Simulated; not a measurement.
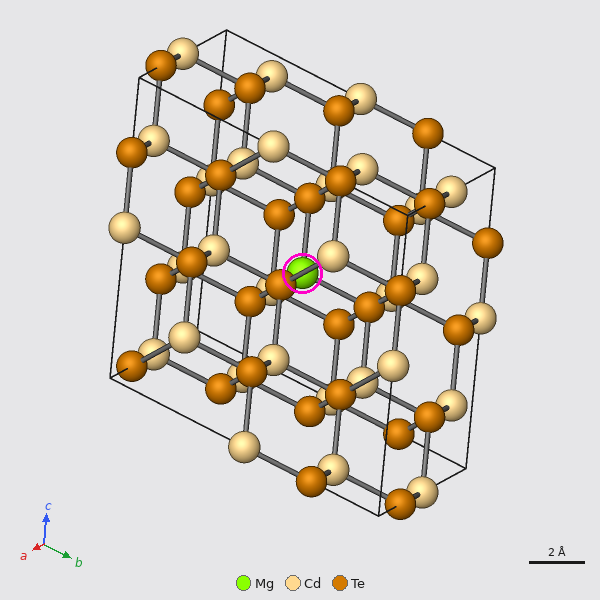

The crystal in a ball-and-stick representation, seen slightly off an axis. The frame is the supercell; atoms at its boundary are shown with their periodic copies. The host is CdTe, in a cell of 32 sites, and the cell is neutral. A ring marks the defect's site.

> Name the defect and give its surroundings.

Magnesium on a cadmium site (a substitutional impurity). It is bonded to four Te in a tetrahedral arrangement at about 2.8 Å.

The atoms were relaxed in the host's cell with DFT PBEsol, scalar-relativistic, plane waves, PAW.

Time and hardware: the PBEsol relaxation behind this (32 atoms in its input) took 66 s (wall time) on 8 threads of Arm Neoverse V2, with a peak memory of 3.6 GiB. The machine was shared, so the time is rough. The program was a development build.
